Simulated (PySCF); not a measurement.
# LaTe: 6 runs along one coordinate

System: LaTe (2 atoms in the cell).
Method: Kohn-Sham DFT of a periodic cell in Gaussian orbitals, PBE, DZVP-MOLOPT-SR/GTH-PBE, no spin polarisation (PySCF 2.14.0).

The 6 runs differ only in the geometry, by an even scaling of the cell at fixed fractional positions. The structure derives from an entry of the Crystallography Open Database.

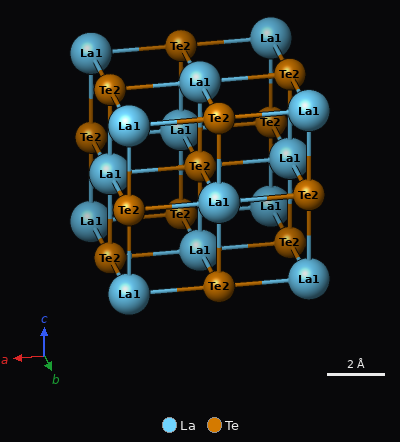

Figure 1. The structure of run 4 (ball-and-stick view of the cell 4 times as large as that of the calculation, set on its symmetry axes, seen at an oblique angle; atoms are numbered from 1 in the order of the input).

## Input of run 4
```python
import json
import numpy as np
from pyscf.pbc import gto, scf, dft, df

cell = gto.Cell()
cell.a = '''
  0.0000000000    3.2393118794    3.2393118794
  3.2393118794    0.0000000000    3.2393118794
  3.2393118794    3.2393118794    0.0000000000'''
cell.atom = '''
La   0.0000000000    0.0000000000    0.0000000000
Te   3.2393118794    3.2393118794    3.2393118794'''
cell.unit = 'A'
cell.basis = {'La': 'DZVP-MOLOPT-SR-GTH-q11', 'Te': 'DZVP-MOLOPT-SR-GTH-q6'}
cell.pseudo = {'La': 'GTH-PBE-q11', 'Te': 'GTH-PBE-q6'}
cell.ke_cutoff = 60  # hartree
cell.exp_to_discard = 0.05
cell.precision = 1e-08
cell.space_group_symmetry = True
cell.symmorphic = False
cell.max_memory = 4900  # MB
cell.verbose = 4
cell.build()

res = {}
kpts = cell.make_kpts([4, 4, 4], space_group_symmetry=True, time_reversal_symmetry=True)
cell.space_group_symmetry = False  # the mesh holds the operations; no search on the supercells of the integral code
mf = dft.KRKS(cell, kpts, xc='pbe')
mf = mf.multigrid_numint()
mf = mf.smearing(sigma=0.00183747, method='fermi')  # hartree
mf.conv_tol = 1e-07
mf.max_cycle = 60

mf.kernel()
res.update(converged=bool(mf.converged), e_tot=mf.e_tot, nelec=cell.nelectron, nao=cell.nao, mesh=list(map(int, cell.mesh)), a=cell.lattice_vectors().tolist(), coords=cell.atom_coords().tolist(),
           mo_energy=[np.real(x).tolist() for x in mf.mo_energy], mo_occ=[np.real(x).tolist() for x in mf.mo_occ])
res.update(e_free=mf.e_free, e_zero=mf.e_zero)
res.update(kpts=kpts.kpts_scaled_ibz.tolist(), weights=kpts.weights_ibz.tolist())
res['parts'] = {k: float(np.real(v)) for k, v in mf.scf_summary.items() if np.isscalar(v)}
json.dump(res, open('results.json', 'w'))
if not mf.converged:
    raise SystemExit('SCF not converged')

print('levels (eV)')
for i, kp in enumerate(res['kpts'][:40]):
    print('k %7.4f %7.4f %7.4f  ' % tuple(kp), ' '.join('%.3f' % (x * 27.211386) for x in res['mo_energy'][i][:14]))

mf = mf.to_khf()  # unfold to the whole mesh
kpts = mf.kpts
# Mulliken populations
dm, s = np.asarray(mf.make_rdm1()), np.asarray(mf.get_ovlp())
sites = cell.aoslice_by_atom()[:, 2:]
tot = np.einsum('kij,kji->i', dm, s).real / len(kpts)
res['mulliken'] = [cell.atom_charge(i) - tot[a0:a1].sum() for i, (a0, a1) in enumerate(sites)]
print('Mulliken charges', np.round(res['mulliken'], 5))
res['done'] = True
json.dump(res, open('results.json', 'w'))
```

Command:
```bash
OMP_NUM_THREADS=2 python -u run.py > log
```

Run 3 differs from it as follows:
```diff
-  0.0000000000    3.2393118794    3.2393118794
-  3.2393118794    0.0000000000    3.2393118794
-  3.2393118794    3.2393118794    0.0000000000'''
+  0.0000000000    3.2180000000    3.2180000000
+  3.2180000000    0.0000000000    3.2180000000
+  3.2180000000    3.2180000000    0.0000000000'''
-Te   3.2393118794    3.2393118794    3.2393118794'''
+Te   3.2180000000    3.2180000000    3.2180000000'''
```

## Results, with one run withheld

| run | volume per atom (Å³) | free energy per atom, from the lowest run given (meV) |
| --- | --- | --- |
| 1 | 31.991 | 29.11 |
| 2 | 32.658 | 13.56 |
| 3 | 33.324 | ? |
| 4 | 33.991 | 0.00 |
| 5 | 34.657 | 0.73 |
| 6 | 35.324 | 5.84 |

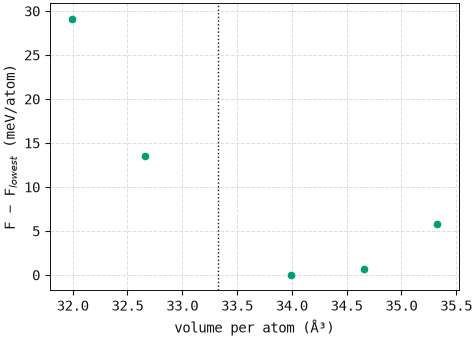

Figure 2. Free energy per atom of the runs given; the dotted line marks run 3.

Estimate the energy of run 3 from the others.

A cubic polynomial in V^(−2/3) (the Birch–Murnaghan form), fitted to the 5 runs given, misses them by at most 0.01 meV per atom. With x = V^(−2/3) − 0.09587 Å⁻², it reads F = 1.2132 + 3029.2 x + 1.5504e+06 x² + 5.2172e+06 x³ (meV per atom). At run 3 it gives 4.08 meV per atom, and the run itself gives 4.04. The fit has its minimum at 34.212 Å³ per atom, where V d²F/dV² gives 57.5 GPa: the bulk modulus at this level, since symmetry fixes the shape and the positions.

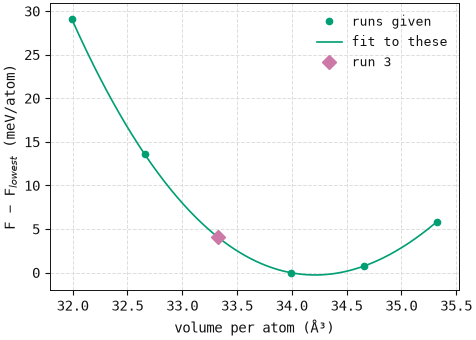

Figure 3. The fit and the withheld run.

## Output, shortened to warnings, some set-up lines, iterations and results (run 3)
```
k-points in IBZ                         weights
[...]
cycle= 1 E= -24.1838321912964  delta_E= 12.4  |g|= 10.9  |ddm|=   26
cycle= 2 E= -21.2454464642047  delta_E= 2.94  |g|= 13.3  |ddm|= 33.3
cycle= 3 E= -39.4471848295003  delta_E= -18.2  |g|= 1.77  |ddm|= 26.3
cycle= 4 E= -39.7386601645284  delta_E= -0.291  |g|=    2  |ddm|=   11
cycle= 5 E= -39.8458204337162  delta_E= -0.107  |g|=  1.5  |ddm|= 2.09
cycle= 6 E= -39.901614295046  delta_E= -0.0558  |g|= 0.967  |ddm|=    1
cycle= 7 E= -39.9466936732051  delta_E= -0.0451  |g|= 0.072  |ddm|= 2.01
cycle= 8 E= -39.9469970739176  delta_E= -0.000303  |g|= 0.00367  |ddm|= 0.198
cycle= 9 E= -39.9469984353104  delta_E= -1.36e-06  |g|= 4.51e-05  |ddm|= 0.00912
cycle= 10 E= -39.9469984177868  delta_E= 1.75e-08  |g|= 1.84e-07  |ddm|= 0.000184
    sigma = 0.00183747  Optimized mu = 0.376890704544  entropy = 0.311843615402
nelec by numeric integration = 16.999999999999762
    Total E(T) = -39.946998417934  Free energy = -39.947571421222  E0 = -39.947284919578
Extra cycle  E= -39.946998417934  delta_E= -1.47e-10  |g|= 3.88e-08  |ddm|= 1.79e-06
converged SCF energy = -39.946998417934
levels (eV)
k  0.0000  0.0000  0.0000   -24.324 -7.151 -7.151 -7.151 -1.889 8.146 8.146 8.147 10.259 10.259 10.259 10.900 10.900 13.702
k  0.5000  0.5000  0.0000   -24.298 -7.429 -7.263 -7.263 -1.563 6.658 7.668 7.668 8.674 11.887 13.331 13.331 13.745 14.189
k  0.5000  0.5000  0.5000   -24.306 -7.590 -7.170 -7.170 -0.830 5.081 6.442 6.442 12.450 12.536 12.536 12.794 13.726 13.726
k  0.7500  0.5000  0.2500   -24.299 -7.347 -7.347 -7.306 -1.289 6.331 6.815 6.816 11.138 11.138 12.790 13.072 13.344 14.377
k  0.7500  0.7500  0.0000   -24.312 -7.339 -7.207 -7.207 -1.459 6.031 7.689 7.689 9.312 11.325 12.162 12.162 12.296 14.455
k  0.7500  0.7500  0.2500   -24.302 -7.468 -7.266 -7.217 -1.206 5.941 6.695 6.970 10.147 12.801 12.869 13.189 13.482 14.187
k  0.7500  0.7500  0.5000   -24.306 -7.461 -7.277 -7.171 -1.102 5.602 6.557 6.984 11.499 11.606 12.145 12.560 13.590 14.587
k  0.7500  0.7500  0.7500   -24.315 -7.384 -7.161 -7.161 -1.383 6.293 7.069 7.069 10.783 11.070 11.070 12.854 12.854 14.337
Mulliken charges [ 0.30184 -0.30184]
```

Notes: Points of doubt noted for this run: coarse mesh; diffuse functions discarded in a metal.

Cost: 6 timed runs behind this (inputs of 2 atoms) took 50 s to 2.2 min of wall time each (median 90 s), on 2 threads of Arm Neoverse V2. The hosts were shared with other jobs, which can slow a run.
